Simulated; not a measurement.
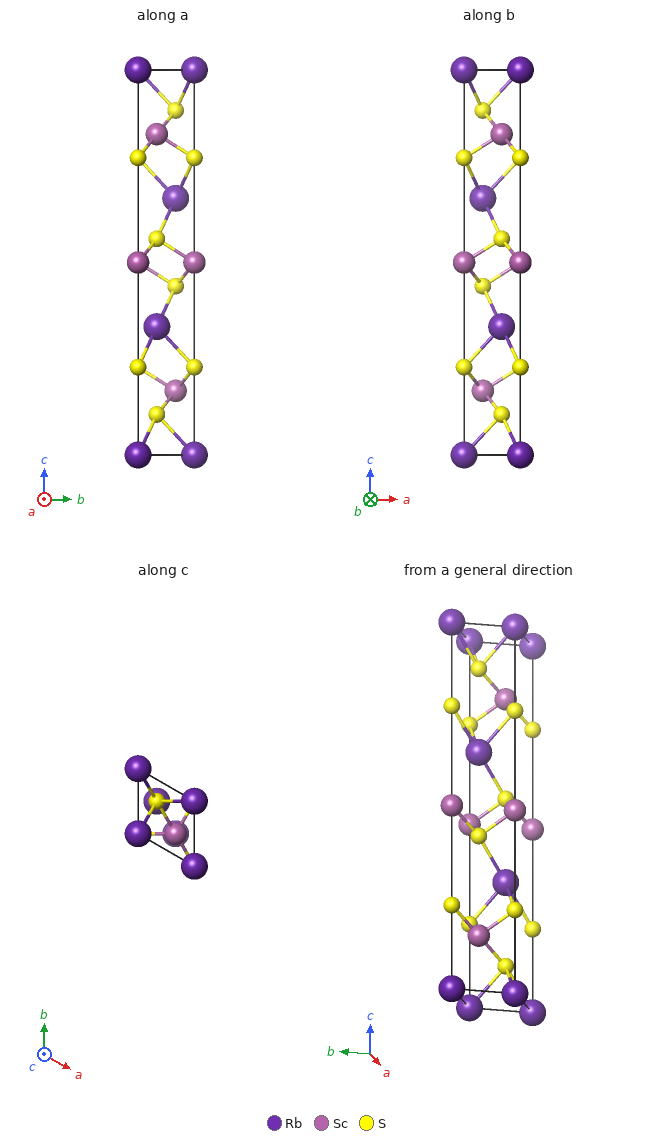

The figure gives a ball-and-stick picture of the atoms, viewed along the a axis, along the b axis, along the c axis and from a general direction. The frame is the conventional unit cell; atoms at its boundary are shown with their periodic copies.

### Read off the composition.

RbScS₂. The cell holds 3 Rb, 3 Sc, 6 S, counting shared atoms by their share.

### What are the crystal system and the lattice centring?

Rhombohedral (trigonal R) lattice; the crystal system is trigonal.

### Name the space group.

R-3m (No. 166), with Rb on 3a, Sc on 3b and S on 6c.

### What is the topology of the bonding, in broad terms?

With all bonds counted the structure is a three-dimensional framework. Leaving out the bonds to Rb, what remains is ScS2 layers parallel to (001).

The cell started as a measured structure from the Crystallography Open Database. Earlier steps of the study may have refined or changed the cell and positions. It went into a calculation with the program.

The LDA single point behind this (4 atoms in its input) took 7.6 s (wall time) on one thread (processor not recorded). The program was a development build.
